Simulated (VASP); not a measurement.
**TaAs: density, localisation and related maps**

```cif
data_structure
_symmetry_space_group_name_H-M 'P 1'
_symmetry_Int_Tables_number 1
_cell_length_a 3.4436
_cell_length_b 3.4436
_cell_length_c 11.7359
_cell_angle_alpha 90.000
_cell_angle_beta 90.000
_cell_angle_gamma 90.000
_cell_volume 139.17
loop_
_atom_site_label
_atom_site_type_symbol
_atom_site_fract_x
_atom_site_fract_y
_atom_site_fract_z
_atom_site_occupancy
Ta1 Ta 0.00000 0.00000 0.24997 1
Ta2 Ta 0.50000 0.50000 0.74997 1
Ta3 Ta 0.50000 0.00000 0.99997 1
Ta4 Ta 0.00000 0.50000 0.49997 1
As1 As 0.00000 0.00000 0.83263 1
As2 As 0.50000 0.50000 0.33263 1
As3 As 0.00000 0.50000 0.08263 1
As4 As 0.50000 0.00000 0.58263 1
```

Space group I4₁md; a cell that goes back to a database of computed crystals (as listed there, or changed since), not necessarily the ambient phase; computed pressure about −7 GPa in this cell.

Method: Kohn-Sham DFT of a periodic cell, LDA, VASP PAW LDA potentials, recommended (VASP 6.6.1).

Core electrons are frozen (PAW), and the valence fields are smoothed inside the atomic spheres.

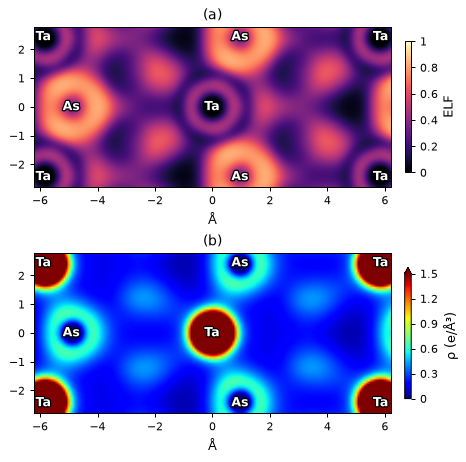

Figure 1. (a) ELF; (b) valence electron density on the (110) plane of the conventional cell.

What does the map show?

Answer. The plane passes through Ta and As nuclei. Ta–As (2.62 Å): the density is about 0.41 e/Å³ at the midpoint; the ELF is about 0.45 at the midpoint. Between the atoms the lowest density in this plane is 0.07 e/Å³.

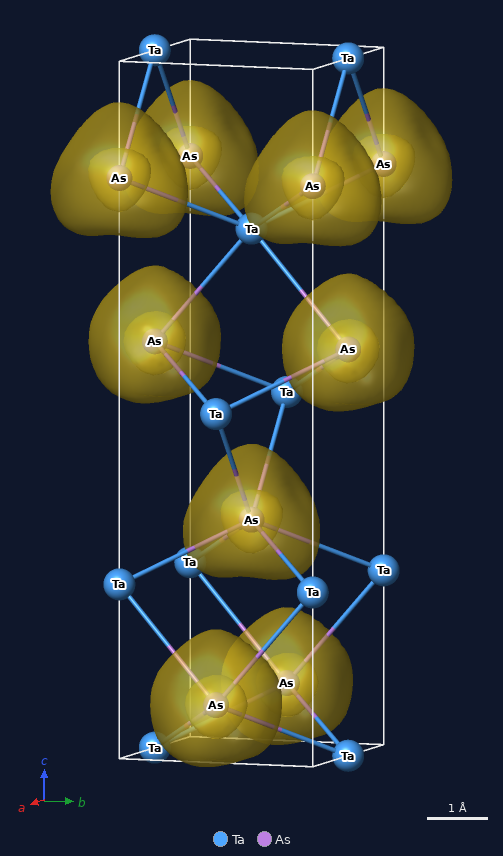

Figure 2. Isosurface of the electron localisation function at 0.7 (yellow), seen slightly off an axis. Core shells and regions of very low density are left out. Sticks mark near contacts.

What do the ELF domains correspond to?

Answer. The surface consists of four regions wrapped around As (the valence shell of each), counted in one cell of 8 atoms. Any copies at cell faces, edges or corners count once.


Ta–As (2.61 Å): the ELF is about 0.45 at the midpoint.

The VASP run behind this (4 atoms in its input) took 6.8 min (wall time) on one MPI rank of Intel Xeon 6975P-C (Granite Rapids). Launch command: `mpirun -np 1 vasp_std > vasp.out`. The host was shared with other jobs, which can slow a run.
